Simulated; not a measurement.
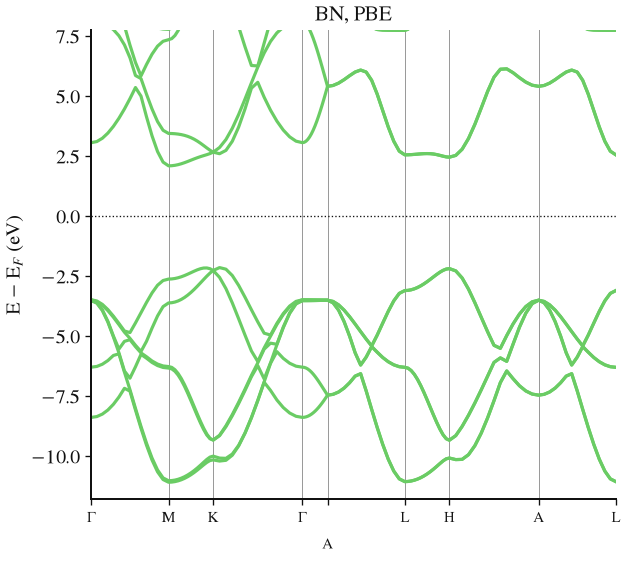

What does this figure show?

Band structure of BN, space group P6_3/mmc, 4 atoms in the cell. Computed with an electronic-structure code: DFT, PBE, all-electron LAPW, scalar-relativistic, no spin polarisation, 11×11×4 k mesh. Energies are counted from the Fermi level. The path runs straight from each named point to the next.

The bands leave a gap. The gap along this path is 4.24 eV and indirect, from the valence-band top between K and Γ to the conduction-band bottom at M; the smallest direct gap is 4.64 eV, at H. The top valence band spans 3.4 eV and the lowest conduction band 4.0 eV. The direct gaps are 4.93 eV at K, 5.66 eV at L and 4.72 eV at M.

Cost: the run behind this took 21 s (wall time) on one thread of Intel Xeon Platinum 8488C (Sapphire Rapids). Shared host; development build.
